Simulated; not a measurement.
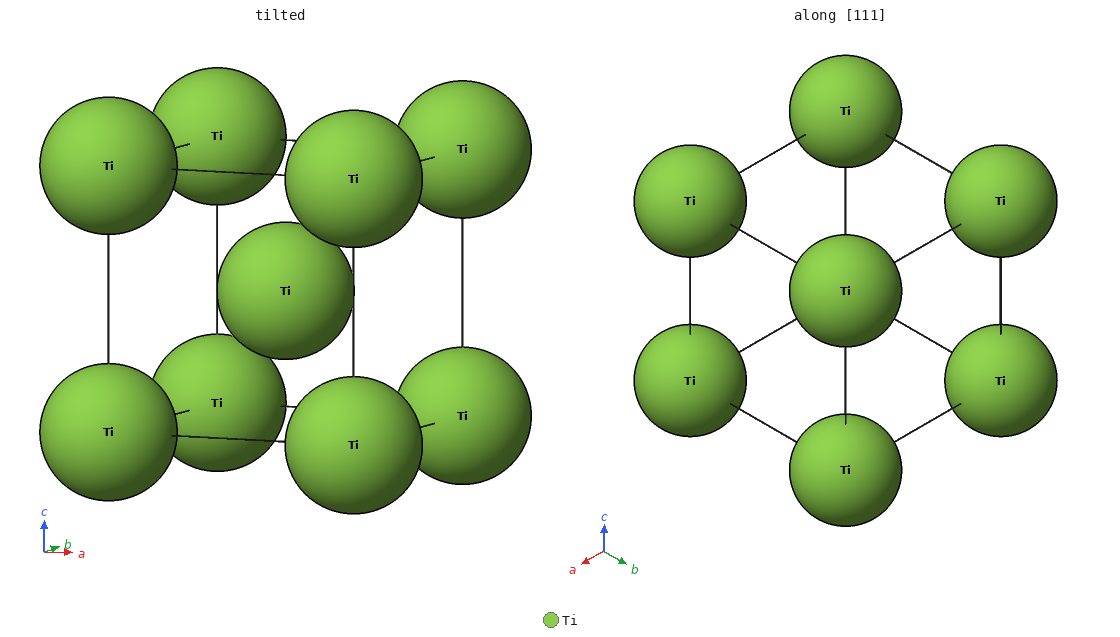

Figure: spheres-only view slightly off an axis and along [111]. The parallelepiped is the conventional unit cell. Cell: a = 3.211 Å, b = 3.211 Å, c = 3.211 Å, α = 90.00°, β = 90.00°, γ = 90.00°.

The element is titanium. Space group: Im-3m (No. 229). Lattice: body-centred cubic. The arrangement is known as body-centred cubic (W type). The cell holds two atoms. The Ti atoms are each bonded to eight Ti in a cubic arrangement at about 2.8 Å. Not all metal-metal contacts are counted.

Its origin is a measured structure from the Crystallography Open Database. The cell was then strained or its atoms displaced on purpose. It was run through an electronic-structure code as a DFT input.

At this level of theory the cell isn't at rest (compressed, at 5 GPa), so its distances can differ from those at equilibrium, the more so the softer the solid.

Timing: the PBE single point behind this took 0.81 s (wall time) on one thread (processor not recorded). The program was a development build.
